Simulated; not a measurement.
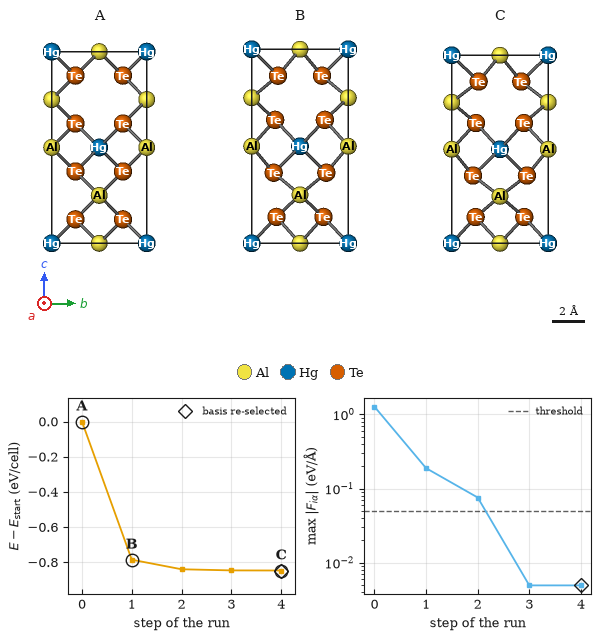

Frames of a relaxation of solid Al₂HgTe₄ (set up in I-4) (coarse preliminary run), marked on the history of the run. The picture is a ball-and-stick view of the conventional cell (2 times the calculation's cell), seen along the a axis. Lengths and directions refer to the drawn axes.

Level of theory: DFT PBEsol, scalar-relativistic, plane waves, PAW.

Input file:
```yaml
crystal:
  lattice:
    - [-3.002, 3.002, 6.055]
    - [3.002, -3.002, 6.055]
    - [3.002, 3.002, -6.055]
  atoms:
    - { symbol: Al, position: [0.75, 0.25, 0.5] }
    - { symbol: Al, position: [0.5, 0.5, 0.0] }
    - { symbol: Hg, position: [0.0, 0.0, 0.0] }
    - { symbol: Te, position: [0.375, 0.375, 0.5] }
    - { symbol: Te, position: [0.625, 0.125, 0.0] }
    - { symbol: Te, position: [0.875, 0.875, 0.5] }
    - { symbol: Te, position: [0.125, 0.625, 0.0] }
basis:
  ecutwfc: 420
kpoints:
  mp_grid: { grid: [6, 6, 6] }
hamiltonian:
  xc: pbesol
scf:
  occupations: { method: gaussian, width: 0.1 }
output:
  forces: true
  stress: true
  eigenvalues: true
relax:
  adjacent_minimum: "off"
  f_tol: 0.05
  max_steps: 80
  cell: { stress_tol: 0.5 }
```

Run as
```bash
dft run input.yaml --threads 4 --pin off --max-ram 9216MiB --backend cpu --events-out ev --progress --plain --runs-dir out
```

Question: Describe the path.

Answer: The energy falls by 0.846 eV per cell of the calculation in 3 accepted moves (4 points after the start). The largest force component goes from 1.3 to 0.0049 eV/Å. Pressure: 4.73 GPa at the start and 0.02 GPa at the end. At 1 point the geometry stayed and the basis and grid were re-selected for the new cell (energy shift of 0.6 meV per cell of the calculation at most each time). The largest moves relative to the cell, 0.25 Å, are those of Te4, Te5, Te6 and Te7. Te5 goes along [0 −2 −1]. Hg and Al stay in place. Cell: a = b 6.004 → 6.098 Å (+1.6 %), c 12.110 → 11.879 Å (−1.9 %). Volume +1.2 %. Near-neighbour distances that change, for instance: Hg3–Te4 2.607 → 2.818 Å, Al1–Te4 2.607 → 2.641 Å, Al2–Te4 2.607 → 2.631 Å. Bond angles that change, for instance: Te4–Al1–Te6 109.0° → 120.5°, Al1–Te4–Hg3 109.7° → 102.4°, Te4–Al2–Te6 109.0° → 101.8°. The space group stays I-4 (No. 82). Energy changes below include the shifts from bases selected anew. From step 0 to 1: Te atoms move most (0.20 Å), volume +4.6 %, energy −0.785 eV per cell of the calculation. From step 1 to 4: Te atoms move most (0.08 Å), volume −3.3 %, energy −61.4 meV per cell of the calculation.

```json
{"step": "0", "E − E(0), meV/atom": "0.00", "largest force component, eV/Å": "1.2707", "pressure, GPa": "4.73", "volume, Å³/atom": "31.182", "note": ""}
{"step": "1", "E − E(0), meV/atom": "-112.15", "largest force component, eV/Å": "0.1884", "pressure, GPa": "-0.32", "volume, Å³/atom": "32.628", "note": ""}
{"step": "2", "E − E(0), meV/atom": "-119.92", "largest force component, eV/Å": "0.0757", "pressure, GPa": "-0.08", "volume, Å³/atom": "31.347", "note": ""}
{"step": "3", "E − E(0), meV/atom": "-120.84", "largest force component, eV/Å": "0.0049", "pressure, GPa": "0.02", "volume, Å³/atom": "31.556", "note": ""}
{"step": "4", "E − E(0), meV/atom": "-120.92", "largest force component, eV/Å": "0.0049", "pressure, GPa": "0.02", "volume, Å³/atom": "31.556", "note": "same geometry, new basis"}
```

Time and hardware: the PBEsol cell relaxation behind this (7 atoms in its input) needed 26 s on 4 threads (processor not recorded). The program was a development build.
